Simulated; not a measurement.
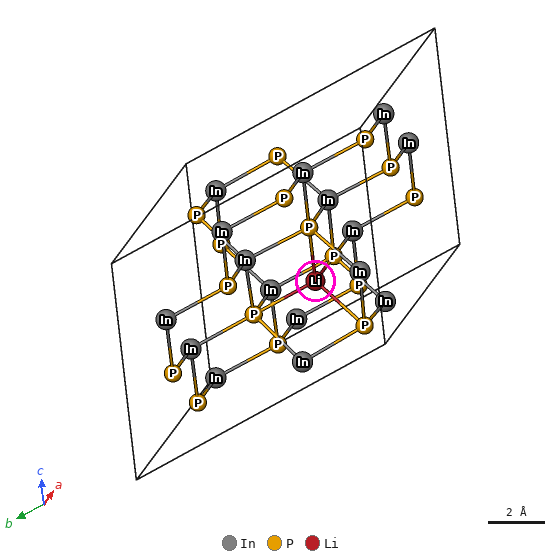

A ball-and-stick rendering, viewed from a general direction. The edges of the supercell are marked. The host is InP, in a cell of 32 sites, and the cell is neutral. A ring marks the defect's site.

Q: How does this supercell depart from the perfect host?

A: An interstitial lithium atom. It is bonded to four P in a tetrahedral arrangement at about 2.6 Å.

Level of theory and settings: DFT PBE, scalar-relativistic, plane waves, PAW, wavefunction cutoff 420 eV, a 2×2×2 mesh of k-points, Gaussian smearing of 0.02 eV, collinear spins.

Q: Is the defect magnetic?

A: No net moment in this solution.

The atoms were relaxed in the host's cell with DFT PBE, scalar-relativistic, plane waves, PAW.

Run time: the PBE relaxation behind this (33 atoms in its input) took 2.5 min of wall time on 4 threads of Intel Xeon Platinum 8488C (Sapphire Rapids), with a peak memory of 3.3 GiB. The machine was shared, and the program was a development build.
